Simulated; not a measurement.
Consider this structure.

```cif
data_structure
_symmetry_space_group_name_H-M 'I 4/m m m'
_symmetry_Int_Tables_number 139
_cell_length_a 2.7699
_cell_length_b 2.7699
_cell_length_c 3.6890
_cell_angle_alpha 90.000
_cell_angle_beta 90.000
_cell_angle_gamma 90.000
_cell_volume 28.30
loop_
_atom_site_label
_atom_site_type_symbol
_atom_site_symmetry_multiplicity
_atom_site_Wyckoff_symbol
_atom_site_fract_x
_atom_site_fract_y
_atom_site_fract_z
_atom_site_occupancy
Rh1 Rh 2 a 0.00000 0.00000 0.00000 1
```

Characterise the structure given above.

The element is rhodium. The lattice is body-centred tetragonal and the space group I4/mmm (No. 139). The cell holds two atoms. The Rh atoms are each bonded to twelve Rh in a cuboctahedral arrangement at 2.69 to 2.77 Å. The bonds build a three-dimensional framework.

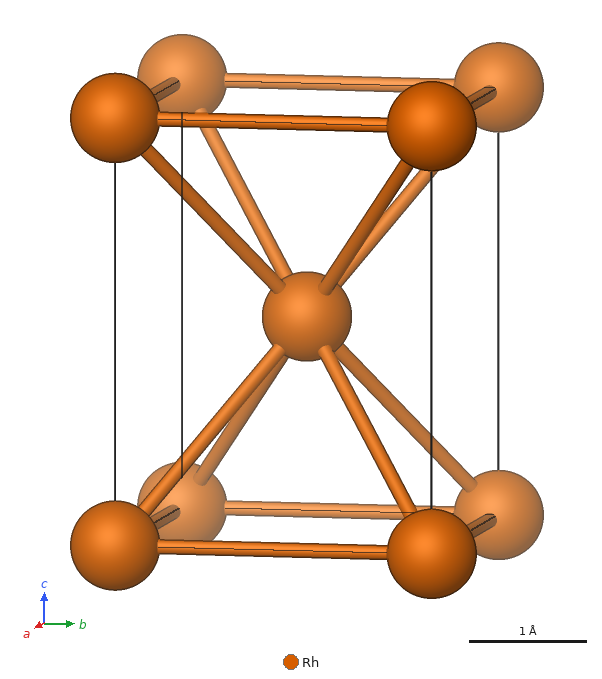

An orthographic ball-and-stick view of the structure, slightly off an axis. The edges of the conventional unit cell are marked.

Origin of the cell: a structure as deposited in the Crystallography Open Database. The cell was then strained or its atoms displaced on purpose. It was run through an electronic-structure code as a DFT input.

At this level of theory the cell isn't at rest (stretched, at -12 GPa), so its distances can differ from those at equilibrium, the more so the softer the solid.

Run time: the PBEsol single point behind this took 11 s (wall time) on one thread (processor not recorded). The command was `dft run input.yaml --threads 1 --pin off --max-ram 1228MiB --backend cpu --events-out ev --progress --plain --runs-dir out`. The program was a development build.
